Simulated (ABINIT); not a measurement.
**Ge$_{2}$Mo: optical-spectrum calculation (part 2 of 2)**

Continued. System: Ge$_{2}$Mo (I4/mmm, 3 atoms in the cell). Method: Kohn-Sham DFT of a periodic cell, LDA, PseudoDojo NC SR LDA v0.4.1 standard, no spin polarisation (ABINIT 10.8.3); cutoff 1088.46 eV, 12×12×12 k-mesh, fermi-dirac of 0.05 eV. The structure derives from a Materials Project entry.

Geometry of the input (Å; fractional positions):
```
-1.6389  1.6389  4.0617
1.6389  -1.6389  4.0617
1.6389  1.6389  -4.0617
Mo 0.0000  0.0000  0.0000
Ge 0.3380  0.3380  0.0000
Ge 0.6620  0.6620  -0.0000
```

Log, continued:
```
--- !ResultsGS
iteration_state: {dtset: 1, }
comment   : Summary of ground state results
lattice_vectors:
- [ -3.0970690,   3.0970690,   7.6754314, ]
- [  3.0970690,  -3.0970690,   7.6754314, ]
- [  3.0970690,   3.0970690,  -7.6754314, ]
lattice_lengths: [   8.83719,    8.83719,    8.83719, ]
lattice_angles: [138.969, 138.969,  59.422, ] # degrees, (23, 13, 12)
lattice_volume:   2.9448592E+02
convergence: {deltae:  3.297E-12, res2:  6.361E-13, residm:  5.657E-04, diffor: null, }
etotal    :  -2.48866364E+02
entropy   :   0.00000000E+00
fermie    :   4.20218102E-01
cartesian_stress_tensor: # hartree/bohr^3
- [  4.53330657E-06,   0.00000000E+00,   0.00000000E+00, ]
- [  0.00000000E+00,   4.53330657E-06,   0.00000000E+00, ]
- [  0.00000000E+00,   0.00000000E+00,  -1.55574729E-05, ]
pressure_GPa:   6.3656E-02
xred      :
- [  0.0000E+00,   0.0000E+00,   0.0000E+00, Mo]
- [  3.3802E-01,   3.3802E-01,   4.8580E-18, Ge]
- [  6.6198E-01,   6.6198E-01,   9.5139E-18, Ge]
cartesian_forces: # hartree/bohr
- [ -0.00000000E+00,  -0.00000000E+00,  -0.00000000E+00, ]
- [ -1.14030093E-19,   1.02810342E-19,  -5.69859497E-04, ]
- [  1.14030093E-19,  -1.02810342E-19,   5.69859497E-04, ]
force_length_stats: {min:   0.00000000E+00, max:   5.69859497E-04, mean:   3.79906331E-04, }
...

 Integrated electronic density in atomic spheres:
 ------------------------------------------------
 Atom  Sphere_radius  Integrated_density
    1        2.00000         10.59556042
    2        2.00000         11.60747864
    3        2.00000         11.60747864
================================================================================

 ----iterations are completed or convergence reached----

 Mean square residual over all n,k,spin=   13.384E-07; max=  56.570E-05
 reduced coordinates (array xred) for    3 atoms
       0.000000000000      0.000000000000      0.000000000000
       0.338022080000      0.338022080000      0.000000000000
       0.661977920000      0.661977920000      0.000000000000
 rms dE/dt=  3.5713E-03; max dE/dt=  4.3739E-03; dE/dt below (all hartree)
    1       0.000000000000      0.000000000000      0.000000000000
    2       0.004373917459      0.004373917459     -0.004373917459
    3      -0.004373917459     -0.004373917459      0.004373917459

 cartesian coordinates (angstrom) at end:
    1      0.00000000000000     0.00000000000000     0.00000000000000
    2     -0.00000000000000     0.00000000000000     2.74586379441549
    3     -0.00000000000000     0.00000000000000     5.37746292558899

 cartesian forces (hartree/bohr) at end:
    1     -0.00000000000000    -0.00000000000000    -0.00000000000000
    2     -0.00000000000000     0.00000000000000    -0.00056985949717
    3      0.00000000000000    -0.00000000000000     0.00056985949717
 frms,max,avg= 2.6863434E-04 5.6985950E-04   0.000E+00  0.000E+00  0.000E+00 h/b

 cartesian forces (eV/Angstrom) at end:
    1     -0.00000000000000    -0.00000000000000    -0.00000000000000
    2     -0.00000000000000     0.00000000000000    -0.02930335353541
    3      0.00000000000000    -0.00000000000000     0.02930335353541
 frms,max,avg= 1.3813733E-02 2.9303354E-02   0.000E+00  0.000E+00  0.000E+00 e/A
 length scales=  8.837189547699  8.837189547699  8.837189547699 bohr
              =  4.676439313900  4.676439313900  4.676439313900 angstroms
 Fermi (or HOMO) energy (hartree) =   0.42022   Average Vxc (hartree)=  -0.49759
 Eigenvalues (hartree) for nkpt= 163  k points:
 kpt#   1, nband= 26, wtk=  0.00058, kpt=  0.0000  0.0000  0.0000 (reduced coord)
  -1.80936   -0.86075   -0.85879   -0.85879   -0.49190   -0.49184   -0.49131   -0.49028
  -0.49028   -0.48896   -0.48851   -0.48851   -0.48828   -0.48650   -0.08725    0.19608
   0.24673    0.31940    0.33256    0.33256    0.43710    0.52859    0.55689    0.55892
   0.55892    0.60632
      occupation numbers for kpt#   1
   2.00000    2.00000    2.00000    2.00000    2.00000    2.00000    2.00000    2.00000
   2.00000    2.00000    2.00000    2.00000    2.00000    2.00000    2.00000    2.00000
   2.00000    2.00000    2.00000    2.00000    0.00020    0.00000    0.00000    0.00000
   0.00000    0.00000
 prteigrs : prtvol=0 or 1, do not print more k-points.

--- !EnergyTerms
iteration_state     : {dtset: 1, }
comment             : Components of total free energy in Hartree
kinetic             :  1.56574623968625E+02
hartree             :  4.73660458868366E+01
xc                  : -5.33753152814495E+01
Ewald energy        : -1.83753828967238E+02
psp_core            :  1.09053544133916E+01
local_psp           : -1.42453260096836E+02
non_local_psp       : -8.41297854765646E+01
internal            : -2.48866165553235E+02
'-kT*entropy'       : -1.98894167831823E-04
total_energy        : -2.48866364447403E+02
total_energy_eV     : -6.77199876661134E+03
band_energy         : -1.51584275934405E+01
...

 Cartesian components of stress tensor (hartree/bohr^3)
  sigma(1 1)=  4.53330657E-06  sigma(3 2)=  0.00000000E+00
  sigma(2 2)=  4.53330657E-06  sigma(3 1)=  0.00000000E+00
  sigma(3 3)= -1.55574729E-05  sigma(2 1)=  0.00000000E+00

-Cartesian components of stress tensor (GPa)         [Pressure=  6.3656E-02 GPa]
- sigma(1 1)=  1.33374484E-01  sigma(3 2)=  0.00000000E+00
- sigma(2 2)=  1.33374484E-01  sigma(3 1)=  0.00000000E+00
- sigma(3 3)= -4.57716654E-01  sigma(2 1)=  0.00000000E+00

================================================================================
== DATASET  2 ==================================================================

--- !DatasetInfo
iteration_state: {dtset: 2, }
dimensions: {natom: 3, nkpt: 163, mband: 31, nsppol: 1, nspinor: 1, nspden: 1, mpw: 3596, }
cutoff_energies: {ecut:  40.0, pawecutdg:  -1.0, }
electrons: {nelect:   4.20000000E+01, charge:   0.00000000E+00, occopt:   3.00000000E+00, tsmear:   1.83747000E-03, }
meta: {optdriver: 0, ionmov: 0, optcell: 0, iscf: -3, paral_kgb: 0, }
...

 mkfilename : getden/=0, take file _DEN from output of DATASET   1.

 Exchange-correlation functional for the present dataset will be:
  LDA: Perdew-Wang 92 LSD fit to Ceperley-Alder data - ixc=7
  J.P.Perdew and Y.Wang, PRB 45, 13244 (1992)

 Real(R)+Recip(G) space primitive vectors, cartesian coordinates (Bohr,Bohr^-1):
 R(1)= -3.0970690  3.0970690  7.6754314  G(1)=  0.0000000  0.1614430  0.0651429
 R(2)=  3.0970690 -3.0970690  7.6754314  G(2)=  0.1614430  0.0000000  0.0651429
 R(3)=  3.0970690  3.0970690 -7.6754314  G(3)=  0.1614430  0.1614430  0.0000000
 Unit cell volume ucvol=  2.9448592E+02 bohr^3
 Angles (23,13,12)=  1.38969266E+02  1.38969266E+02  5.94217182E+01 degrees

 getcut: wavevector=  0.0000  0.0000  0.0000  ngfft=  54  54  54
         ecut(hartree)=     40.000   => boxcut(ratio)=   2.14734
--------------------------------------------------------------------------------

================================================================================

--- !BeginCycle
iteration_state: {dtset: 2, }
solver: {iscf: -3, nstep: 120, nline: 4, wfoptalg: 0, }
tolerances: {tolwfr: 1.00E-12, }
...

     iter   Etot(hartree)      deltaE(h)  residm     vres2
 Non-SCF case, kpt    1 (  0.00000  0.00000  0.00000), residuals and eigenvalues=
  3.57E-13  3.80E-13  7.01E-13  5.31E-13  7.31E-13  6.48E-13  2.87E-13  3.48E-13
  3.78E-13  3.37E-13  5.15E-13  4.27E-13  5.34E-13  8.77E-13  4.88E-13  3.95E-13
  5.06E-13  2.86E-13  4.33E-13  3.47E-13  5.26E-13  5.51E-13  9.40E-13  2.36E-13
  6.80E-13  8.11E-13  2.64E-13  6.90E-13  7.05E-13  8.02E-06  9.48E-07
 -1.8094E+00 -8.6075E-01 -8.5879E-01 -8.5879E-01 -4.9190E-01 -4.9184E-01
 -4.9131E-01 -4.9028E-01 -4.9028E-01 -4.8896E-01 -4.8851E-01 -4.8851E-01
 -4.8828E-01 -4.8650E-01 -8.7255E-02  1.9608E-01  2.4673E-01  3.1940E-01
  3.3256E-01  3.3256E-01  4.3710E-01  5.2859E-01  5.5689E-01  5.5892E-01
  5.5892E-01  6.0613E-01  6.0613E-01  6.1210E-01  7.5301E-01  9.4537E-01
  9.8878E-01
 prteigrs : prtvol=0 or 1, do not print more k-points.

--- !ResultsGS
iteration_state: {dtset: 2, }
comment   : Summary of ground state results
lattice_vectors:
- [ -3.0970690,   3.0970690,   7.6754314, ]
- [  3.0970690,  -3.0970690,   7.6754314, ]
- [  3.0970690,   3.0970690,  -7.6754314, ]
lattice_lengths: [   8.83719,    8.83719,    8.83719, ]
lattice_angles: [138.969, 138.969,  59.422, ] # degrees, (23, 13, 12)
lattice_volume:   2.9448592E+02
convergence: {deltae:  0.000E+00, res2:  0.000E+00, residm:  9.993E-13, diffor:  0.000E+00, }
etotal    :  -2.48866364E+02
entropy   :   0.00000000E+00
fermie    :   4.20218104E-01
cartesian_stress_tensor: null
pressure_GPa: null
xred      :
- [  0.0000E+00,   0.0000E+00,   0.0000E+00, Mo]
- [  3.3802E-01,   3.3802E-01,   4.8580E-18, Ge]
- [  6.6198E-01,   6.6198E-01,   9.5139E-18, Ge]
cartesian_forces: null
force_length_stats: {min: null, max: null, mean: null, }
...

 Integrated electronic density in atomic spheres:
 ------------------------------------------------
 Atom  Sphere_radius  Integrated_density
    1        2.00000         10.59556027
    2        2.00000         11.60747868
    3        2.00000         11.60747868
================================================================================

 ----iterations are completed or convergence reached----

 Mean square residual over all n,k,spin=   53.517E-14; max=  99.930E-14
 reduced coordinates (array xred) for    3 atoms
       0.000000000000      0.000000000000      0.000000000000
       0.338022080000      0.338022080000      0.000000000000
       0.661977920000      0.661977920000      0.000000000000

 cartesian coordinates (angstrom) at end:
    1      0.00000000000000     0.00000000000000     0.00000000000000
    2     -0.00000000000000     0.00000000000000     2.74586379441549
    3     -0.00000000000000     0.00000000000000     5.37746292558899
 length scales=  8.837189547699  8.837189547699  8.837189547699 bohr
              =  4.676439313900  4.676439313900  4.676439313900 angstroms
 Eigenvalues (hartree) for nkpt= 163  k points:
 kpt#   1, nband= 31, wtk=  0.00058, kpt=  0.0000  0.0000  0.0000 (reduced coord)
  -1.80936   -0.86075   -0.85879   -0.85879   -0.49190   -0.49184   -0.49131   -0.49028
  -0.49028   -0.48896   -0.48851   -0.48851   -0.48828   -0.48650   -0.08725    0.19608
   0.24673    0.31940    0.33256    0.33256    0.43710    0.52859    0.55689    0.55892
   0.55892    0.60613    0.60613    0.61210    0.75301    0.94537    0.98878
      occupation numbers for kpt#   1
   2.00000    2.00000    2.00000    2.00000    2.00000    2.00000    2.00000    2.00000
   2.00000    2.00000    2.00000    2.00000    2.00000    2.00000    2.00000    2.00000
   2.00000    2.00000    2.00000    2.00000    0.00020    0.00000    0.00000    0.00000
   0.00000    0.00000    0.00000    0.00000    0.00000    0.00000    0.00000
 prteigrs : prtvol=0 or 1, do not print more k-points.

--- !EnergyTerms
iteration_state     : {dtset: 2, }
comment             : Components of total free energy in Hartree
kinetic             :  1.56574623726891E+02
hartree             :  4.73660458868366E+01
xc                  : -5.33753152814495E+01
Ewald energy        : -1.83753828967238E+02
psp_core            :  1.09053544133916E+01
local_psp           : -1.42453260096836E+02
non_local_psp       : -8.41297857354904E+01
internal            : -2.48866166053894E+02
'-kT*entropy'       : -1.98894181154001E-04
total_energy        : -2.48866364948075E+02
...

--- !EnergyTermsDC
iteration_state     : {dtset: 2, }
comment             : '"Double-counting" decomposition of free energy'
band_energy         : -1.51584275827811E+01
Ewald energy        : -1.83753828967238E+02
psp_core            :  1.09053544133916E+01
xc_dc               : -6.08592634166010E+01
internal            : -2.48866165553228E+02
'-kT*entropy'       : -1.98894181154001E-04
total_energy_dc     : -2.48866364447409E+02
...

================================================================================
== DATASET  3 ==================================================================

--- !DatasetInfo
iteration_state: {dtset: 3, }
dimensions: {natom: 3, nkpt: 163, mband: 27, nsppol: 1, nspinor: 1, nspden: 1, mpw: 3596, }
cutoff_energies: {ecut:  40.0, pawecutdg:  -1.0, }
electrons: {nelect:   4.20000000E+01, charge:   0.00000000E+00, occopt:   3.00000000E+00, tsmear:   1.83747000E-03, }
meta: {optdriver: 8, wfk_task: 7, }
...

 mkfilename : getwfk/=0, take file _WFK from output of DATASET   2.

 Exchange-correlation functional for the present dataset will be:
  LDA: Perdew-Wang 92 LSD fit to Ceperley-Alder data - ixc=7
  J.P.Perdew and Y.Wang, PRB 45, 13244 (1992)

--------------------------------------------------------------------------------

 Computation of velocity matrix elements (DDK)

 Parameters extracted from the Abinit header:
    ecut:     40.0
    nkpt:    1728
    mband:   31
    nsppol:  1
    nspinor: 1
    useylm:  0
    inclvkb: 2
    bmin: 1, bmax: 31
    Computing diagonal and off-diagonal matrix elements
    Between band index bmin: 1, bmax: 31

== END DATASET(S) ==============================================================
================================================================================

 -outvars: echo values of variables after computation  --------
            acell      8.8371895477E+00  8.8371895477E+00  8.8371895477E+00 Bohr
           etotal1    -2.4886636445E+02
           etotal2    -2.4886636445E+02
           etotal3     0.0000000000E+00
            fcart1    -0.0000000000E+00 -0.0000000000E+00 -0.0000000000E+00
                      -1.1403009266E-19  1.0281034184E-19 -5.6985949717E-04
                       1.1403009266E-19 -1.0281034184E-19  5.6985949717E-04
            fcart3     0.0000000000E+00  0.0000000000E+00  0.0000000000E+00
                       0.0000000000E+00  0.0000000000E+00  0.0000000000E+00
                       0.0000000000E+00  0.0000000000E+00  0.0000000000E+00
            rprim     -3.5045858830E-01  3.5045858830E-01  8.6853759610E-01
                       3.5045858830E-01 -3.5045858830E-01  8.6853759610E-01
                       3.5045858830E-01  3.5045858830E-01 -8.6853759610E-01
           strten1     4.5333065662E-06  4.5333065662E-06 -1.5557472861E-05
                       0.0000000000E+00  0.0000000000E+00  0.0000000000E+00
           strten3     0.0000000000E+00  0.0000000000E+00  0.0000000000E+00
                       0.0000000000E+00  0.0000000000E+00  0.0000000000E+00
           xangst      0.0000000000E+00  0.0000000000E+00  0.0000000000E+00
                      -7.5021528706E-18  2.3425805793E-17  2.7458637944E+00
                      -8.6444630877E-17  1.1762929976E-16  5.3774629256E+00
             xred      0.0000000000E+00  0.0000000000E+00  0.0000000000E+00
                       3.3802208000E-01  3.3802208000E-01  4.8580356467E-18
                       6.6197792000E-01  6.6197792000E-01  9.5139120282E-18
 Calculation completed.
```

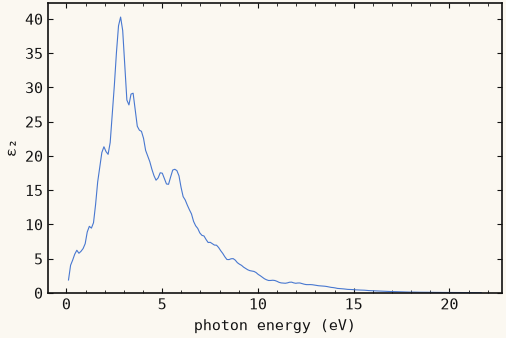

Fig. 1: Imaginary part of the dielectric function (first component that the program prints). The highest peak, 40.3, lies at 2.83 eV.

Key numbers:

- outcome: converged
- space group (tolerance 0.01 Å): I4/mmm (139)
- electrons treated: 42
- free energy: −6771.9988 eV
- Fermi energy: 11.435 eV
- gap on the k-point mesh: none (metallic)
- pressure: 0.06 GPa
- largest force (length of the vector): 0.029 eV/Å
- wall time: 6.5 min (CPU time 26 min)
- peak memory: 4.5 GiB

Remarks:

Further notes kept with the run: Slow version without MPI-IO support. Processors send data to master. Points of doubt noted for this run: no intraband term.

Hardware: 4 MPI ranks of Arm Neoverse V2. The host was shared with other jobs.
